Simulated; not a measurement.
# A series of single points on MgO

System: MgO (4 atoms in the cell).
Method: Kohn-Sham DFT of a periodic cell, r2SCAN, built-in PAW, no spin polarisation.

The 5 runs differ only in the geometry, by an even scaling of the cell at fixed fractional positions. The structure derives from a Materials Project entry.

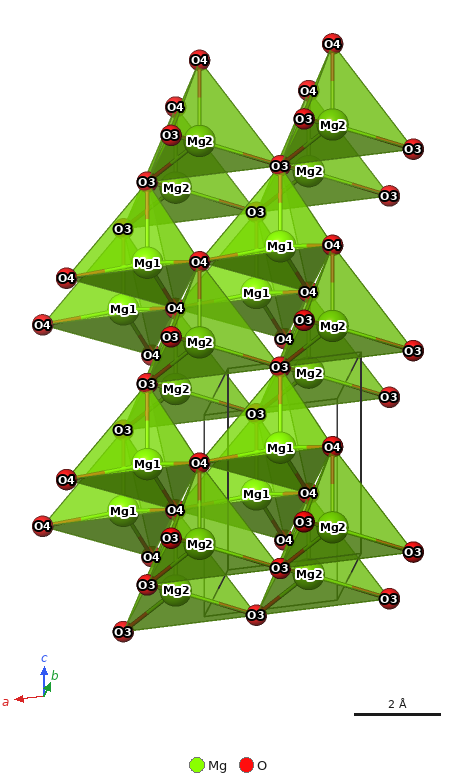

Figure 1. The structure of run 3 (polyhedral view of the cell of the calculation, repeated 2 × 2 × 2, seen at an oblique angle; polyhedra are completed across the faces of the cell; atoms are numbered from 1 in the order of the input).

### Input of run 3
```yaml
crystal:
  lattice:
    - [3.329693499, 0.0, 0.0]
    - [-1.6648467495, 2.8835991569, 0.0]
    - [0.0, 0.0, 5.0158818481]
  atoms:
    - { symbol: Mg, position: [0.6666666667, 0.3333333333, 0.50215974] }
    - { symbol: Mg, position: [0.3333333333, 0.6666666667, 0.00215974] }
    - { symbol: O, position: [0.6666666667, 0.3333333333, 0.90244026] }
    - { symbol: O, position: [0.3333333333, 0.6666666667, 0.40244026] }
hamiltonian:
  xc: r2scan
  pseudopotentials: { kind: paw }
kpoints:
  mp_grid: { grid: [9, 9, 6] }
scf:
  occupations: { method: fermi_dirac, width: 0.05 }
output:
  forces: true
  stress: true
  eigenvalues: true
```

Command:
```bash
dft run input.yaml --threads 2 --pin off --max-ram 5632MiB --backend cpu --events-out ev --progress --plain --runs-dir out
```

Lattice vectors (Å) and fractional positions of run 3:
```
   3.329693    0.000000    0.000000
  -1.664847    2.883599    0.000000
   0.000000    0.000000    5.015882
Mg  0.666667  0.333333  0.502160
Mg  0.333333  0.666667  0.002160
O   0.666667  0.333333  0.902440
O   0.333333  0.666667  0.402440
```

Run 2 differs from it as follows:
```diff
-    - [3.329693499, 0.0, 0.0]
-    - [-1.6648467495, 2.8835991569, 0.0]
-    - [0.0, 0.0, 5.0158818481]
+    - [3.3077869865, 0.0, 0.0]
+    - [-1.6538934933, 2.8646275606, 0.0]
+    - [0.0, 0.0, 4.98288167]
```

### Results, with one run withheld

| run | volume per atom (Å³) | free energy per atom, from the lowest run given (meV) | pressure (GPa) | gap on the mesh (eV) |
| --- | --- | --- | --- | --- |
| 1 | 11.568 | 0.00 | 2.08 | 4.26 |
| 2 | 11.804 | ? | ? | ? |
| 3 | 12.040 | 1.50 | −2.93 | 4.03 |
| 4 | 12.276 | 7.43 | −5.08 | 3.92 |
| 5 | 12.512 | 16.37 | −7.02 | 3.82 |

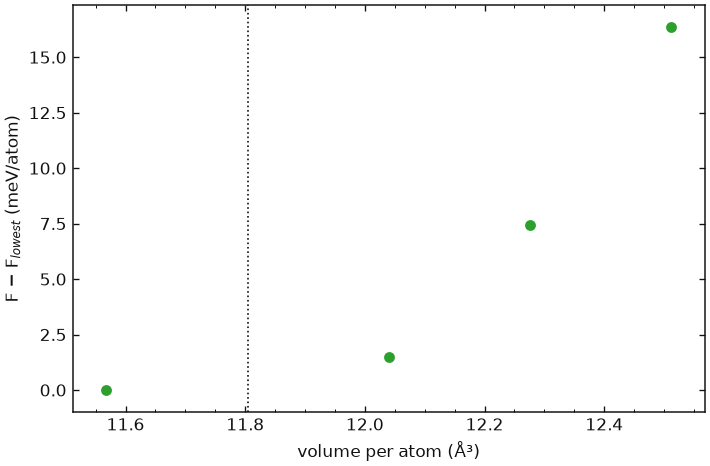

Figure 2. Free energy per atom of the runs given; the dotted line marks run 2.

Estimate the energy of run 2 from the others.

A quadratic polynomial in V^(−2/3) (the Birch–Murnaghan form), fitted to the 4 runs given, misses them by under 0.01 meV per atom. With x = V^(−2/3) − 0.18983 Å⁻², it reads F = 2.5056 − 2033.7 x + 2.8049e+05 x² (meV per atom). At run 2 it gives −1.09 meV per atom, and the run itself gives −1.09. The slope of the fit gives a pressure −dF/dV of −0.55 GPa there, and the run prints −0.55 GPa. The fit has its minimum at 11.752 Å³ per atom, where V d²F/dV² gives 127 GPa. Cell shape and fractional positions are held, so this is the stiffness under even scaling; the relaxed bulk modulus wasn't computed. The gap on the mesh goes, without turning, from 4.26 eV in run 1 to 3.82 eV in run 5; run 2 has 4.14 eV. These are gaps of this functional on this mesh, which can miss the band edges; they aren't the measured gap.

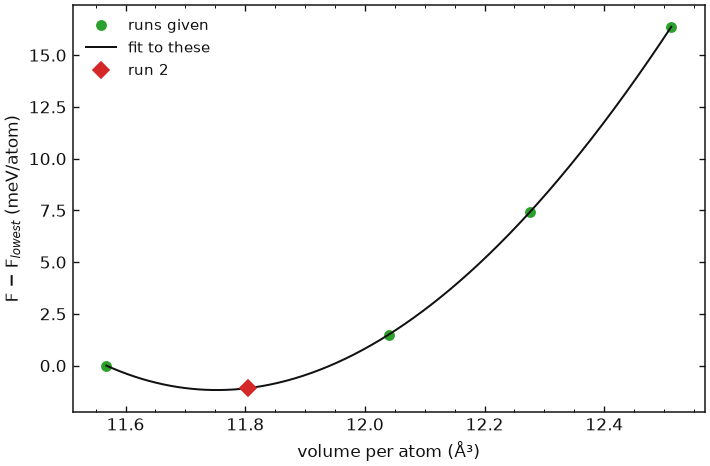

Figure 3. The fit and the withheld run.

### Output, shortened to warnings, some set-up lines, iterations and results (run 2)
```
Basis set: ecut = 500 eV, 1171 PW (Γ), exchange–correlation on 100×100×160 points (64 copies of the dense FFT grid, shifted against one another)
Symmetry: 12 space group operations
k-points: 48 of 486 (time reversal used)
Initial density: superposition of atomic densities (neutral atoms: chi_scale 0, normalization atom), corrected by the library's trained network
[...]
SCF iter   1: F=—  HF=-4996.110226 eV  |F-HF|=—  |Δ(HF+E_count)|=         —  Δρ=8.53e-3  dr2=1.83e-2  dr2_τ=1.33e-1  ethr=1.77e-3  ⟨swp⟩=5.8  Hψ=4598  notcnv=0
SCF iter   2: F=—  HF=-4996.212428 eV  |F-HF|=—  |Δ(HF+E_count)|=   1.02e-1  Δρ=4.31e-3  dr2=4.70e-3  dr2_τ=3.54e-4  ethr=5.73e-5  ⟨swp⟩=2.5  Hψ=2335  notcnv=0
SCF iter   3: F=—  HF=-4996.212387 eV  |F-HF|=—  |Δ(HF+E_count)|=   4.07e-5  Δρ=1.16e-3  dr2=2.75e-4  dr2_τ=2.89e-5  ethr=1.47e-5  ⟨swp⟩=3.0  Hψ=1920  notcnv=0
SCF iter   4: F=—  HF=-4996.212418 eV  |F-HF|=—  |Δ(HF+E_count)|=   3.10e-5  Δρ=2.79e-4  dr2=4.03e-5  dr2_τ=4.38e-6  ethr=8.60e-7  ⟨swp⟩=2.1  Hψ=1199  notcnv=0
SCF iter   5: F=—  HF=-4996.212408 eV  |F-HF|=—  |Δ(HF+E_count)|=   9.76e-6  Δρ=8.78e-5  dr2=2.29e-6  dr2_τ=3.33e-7  ethr=1.26e-7  ⟨swp⟩=2.0  Hψ=1324  notcnv=0
SCF iter   6: F=—  HF=-4996.212410 eV  |F-HF|=—  |Δ(HF+E_count)|=   1.52e-6  Δρ=1.99e-5  dr2=1.13e-7  dr2_τ=9.31e-9  ethr=7.16e-9  ⟨swp⟩=2.9  Hψ=1631  notcnv=0
SCF iter   7: F=-4996.212410 eV  HF=-4996.212410 eV  |F-HF|=1.58e-9  |Δ(HF+E_count)|=   3.22e-8  Δρ=4.73e-6  dr2=1.02e-8  dr2_τ=3.53e-10  ethr=3.13e-10  ⟨swp⟩=4.0  Hψ=2784  …
SCF 1 converged in 7 iterations: F = -4996.212410 eV  dr2 = 1.02e-8
SCF converged after 7 iterations
Free energy (F): -4996.212410 eV
Harris-Foulkes:  -4996.212410 eV  (|F-HF|=1.58e-9)
Internal energy: -4996.212410 eV  (E = F + TS)
E sigma→0 (E₀):  -4996.212410 eV
Fermi energy:    6.754437 eV
--- Per-component energies (eV) ---
  E_band       = -707.697573
  E_kinetic    = 509.891594
  E_local      = -3735.902513  (includes V_loc(G=0)·N_el)
  E_nonlocal   = 285.516788
  E_hartree    = 1333.650546
  E_xc         = -204.887624
  E_vxc        = -296.245460  (∫ρ·V_xc dr)
  E_paw        = -911.394175  (= ΣΔE_a)
  E_vpaw       = -157.847472  (= ΣTr[D̂ρ^β])
  E_aug_tail   = 0.002038  (compensation charges beyond the density's cutoff)
  E_vtau       = 19.585689  (kinetic-family band-sum trace: ∫τ·v_τ [+ j·A + Jᵃ·Aᵃ] dr)
  E_ewald      = -2272.972765
  E_core_change = -0.116298  (= ΣΔE_core)
  E_smearing   = -0.000000  (= −TS)
  E_closure    = -0.000000  (closes the sum)
  Σ components = -4996.212410   (vs F -4996.212410, Δ=0.00e0)
--- Forces (eV/Å), atoms counted from 1 ---
  atom   1  Mg     0.00000000    -0.00000000     0.02533018
  atom   2  Mg    -0.00000000     0.00000000     0.02533018
  atom   3  O     -0.00000000    -0.00000000    -0.02535316
  atom   4  O     -0.00000000     0.00000000    -0.02535316
  max |Σ_I F_I| component: 4.60e-5 eV/Å
--- Stress (GPa, compression-positive) ---
       -0.658324      -0.000000      -0.000000
        0.000000      -0.658324      -0.000000
       -0.000000      -0.000000      -0.339621
  P = ⅓ Tr σ = -0.5521 GPa (-5.521 kbar)
```
